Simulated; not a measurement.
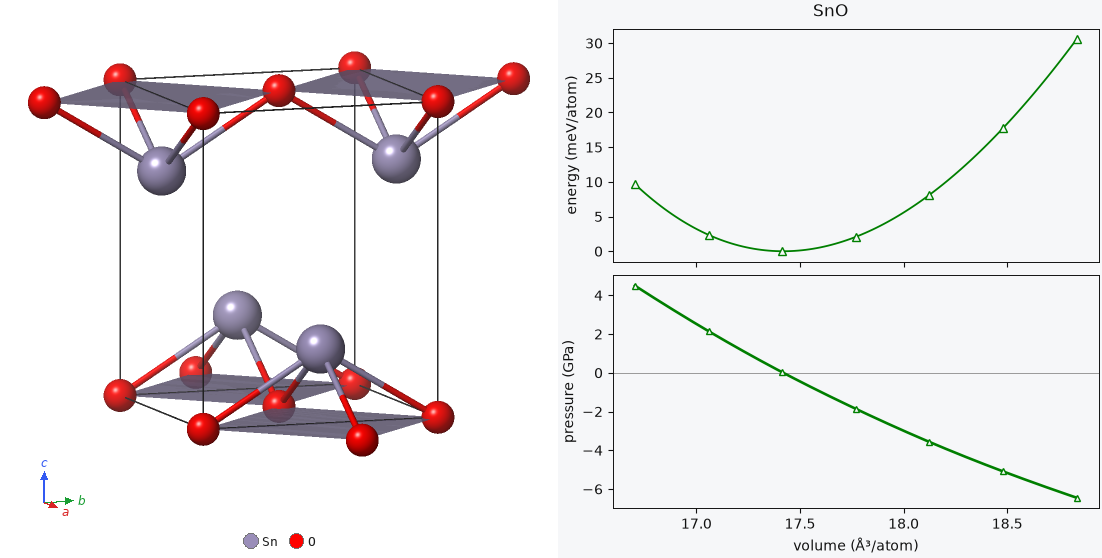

The plot gives the computed energy and pressure against volume for SnO, space group P4/nmm (No. 129). The conventional cell is drawn beside the plot.

Cell as given: a = 3.814 Å, b = 3.814 Å, c = 4.887 Å, α = 90.00°, β = 90.00°, γ = 90.00°; 4 atoms.

Computed with an electronic-structure code: plane-wave DFT, no spin polarisation; energies at scaled volumes of the given cell, shape and fractions fixed, counted from the fit's minimum, third-order Birch-Murnaghan fit. Level: PBEsol with D4.

- k mesh: 7×7×6
- occupations: Fermi–Dirac
- smearing width: 0.05 eV
- potentials: built-in PAW
- wave cutoff: 420 eV
- density cutoff: 1680 eV

### How stiff is the solid, and where is its volume at rest?

A third-order Birch–Murnaghan fit gives V0 = 17.42 Å³/atom, B0 = 97.8 GPa and B′ = 4.3.

### How does the pressure vary with volume?

It falls from 4.50 GPa at volume 16.70 Å³/atom to −6.45 GPa at 18.84 Å³/atom, and changes sign near 17.42 Å³/atom.

Note: the atomic fractions, and in a volume scan the shape, are frozen while scaling, which makes layered, chain and framework solids too stiff.

Timing: the PBEsol+D4 equation of state behind this (4 atoms in its input) needed 11 s of wall time on 2 threads of Intel Xeon Platinum 8581C (Emerald Rapids). The host was shared, so the time is rough. The program was a development build.
